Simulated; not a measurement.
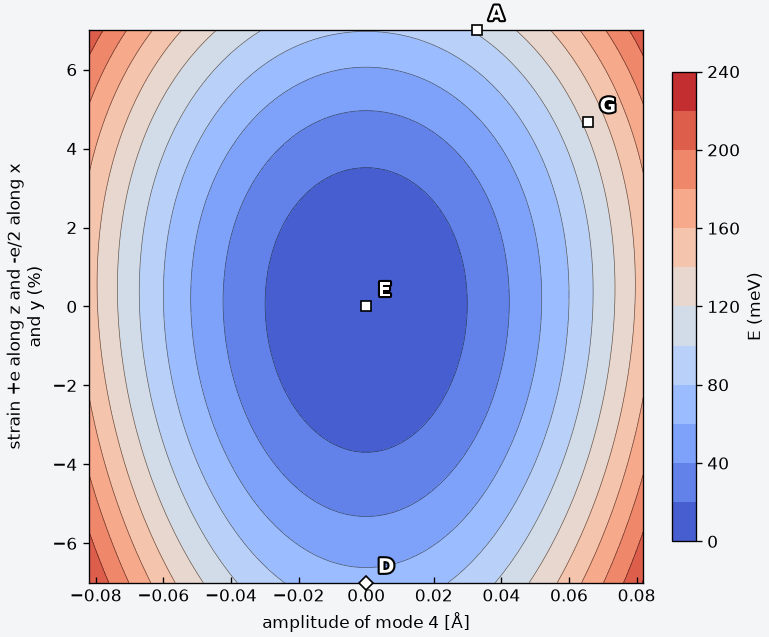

Ge (Fd-3m, No. 227; 2 atoms in the cell). The energy is mapped over a normal mode and a strain (zone-centre modes of the 2-atom cell of this scan) (x, y and z along the cube axes). Coordinates scanned: (1) amplitude of mode 4 (289 cm⁻¹), largest displacement in the unstrained cell; (2) strain +e along z and -e/2 along x and y. Nothing is relaxed (the pattern is fixed in fractional coordinates). The grid has 11 × 7 points; 42 points were computed and 35 follow by symmetry. Points are written as (first, second). Energies: meV per cell, counted from the lowest grid point. One point of the grid has a gap on the k-mesh. Level of theory: DFT LDA, scalar-relativistic, plane waves, PAW. Settings: cutoff 420 eV, k-mesh 14×14×14, gaussian smearing 0.15 eV, no spin polarisation.

In the figure: filled contours, lettered points. Between grid points the surface is interpolated.

What kind of point is each of E, G: minimum, saddle, maximum or slope?

E: minimum; G: on a slope. (In these two coordinates alone; a stationary point may lie a little off the grid point.)

Rank the lettered points by energy, lowest first.

E (0 meV), D (67 meV), A (102 meV), G (125 meV).

PAW datasets: the set soft_1.

The run behind this (2 atoms in its input) needed 5.9 min on one thread of AMD EPYC 9R45 (Zen 5). The command was `dft run input.yaml --threads 1 --pin off --max-ram 2048MiB --backend cpu --events-out ev --progress --plain --runs-dir out`. The host was shared, and the program was a development build.
